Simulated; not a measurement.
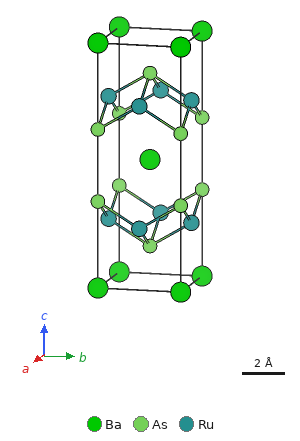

Phonons of crystalline BaAs$_{2}$Ru$_{2}$, space group I4/mmm (No. 139), at the zone centre. Style: ball-and-stick. Shown: the conventional cell (2 times the calculation's cell), slightly off an axis. Lengths and directions refer to the drawn axes. Only the shorter bonds are drawn.

Method: DFT LDA, scalar-relativistic, plane waves, PAW.

Input file:
```yaml
crystal:
  lattice:
    - [-2.0528853471, 2.0528853471, 5.9937321789]
    - [2.0528853471, -2.0528853471, 5.9937321789]
    - [2.0528853471, 2.0528853471, -5.9937321789]
  atoms:
    - { symbol: Ba, position: [0.0, 0.0, 0.0] }
    - { symbol: As, position: [0.6471781941, 0.6471781941, 0.0] }
    - { symbol: As, position: [0.3528218059, 0.3528218059, 0.0] }
    - { symbol: Ru, position: [0.75, 0.25, 0.5] }
    - { symbol: Ru, position: [0.25, 0.75, 0.5] }
basis:
  ecutwfc: 420
kpoints:
  mp_grid: { grid: [12, 12, 12] }
hamiltonian:
  xc: lda
scf:
  occupations: { method: fermi_dirac, width: 0.15 }
output:
  eigenvalues: true
phonons:
  method: dfpt
  eigenvectors: true
```

Run as
```bash
dft run input.yaml --threads 2 --pin off --max-ram 6144MiB --backend cpu --events-out ev --progress --plain --runs-dir out
```

The frequencies depend somewhat on the k-mesh and the smearing.

### List the optical modes.

The calculation's cell holds 5 atoms, so there are 12 optical modes, in 8 levels. The optical modes span 2E_u + 2A₂u + 2E_g + B₁g + A₁g. No level is unstable.

| level | symmetry | frequency (cm⁻¹) | activity |
| --- | --- | --- | --- |
| 1 | E_u | 84 | infrared-active |
| 2 | A₂u | 99 | infrared-active |
| 3 | E_g | 147 | Raman-active |
| 4 | B₁g | 179 | Raman-active |
| 5 | A₁g | 234 | Raman-active |
| 6 | A₂u | 258 | infrared-active |
| 7 | E_u | 267 | infrared-active |
| 8 | E_g | 287 | Raman-active |

In this calculation the crystal has no gap, so free carriers would screen its infrared response.

The modes drawn as arrows (one member of each degenerate set), 6 of the levels:

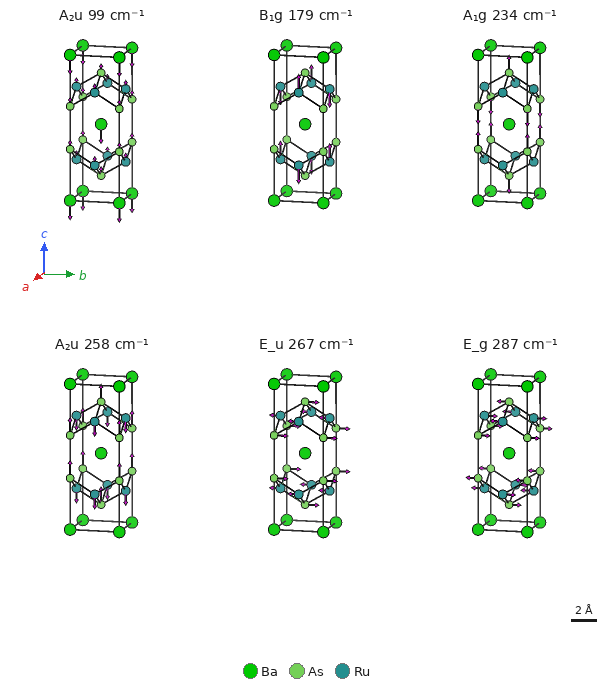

Run time: the LDA phonon run behind this took 15 min (wall time) on 2 threads of Arm Neoverse V1, with a peak memory of 3.9 GiB. The host was shared, so the time is rough. The program was a development build.
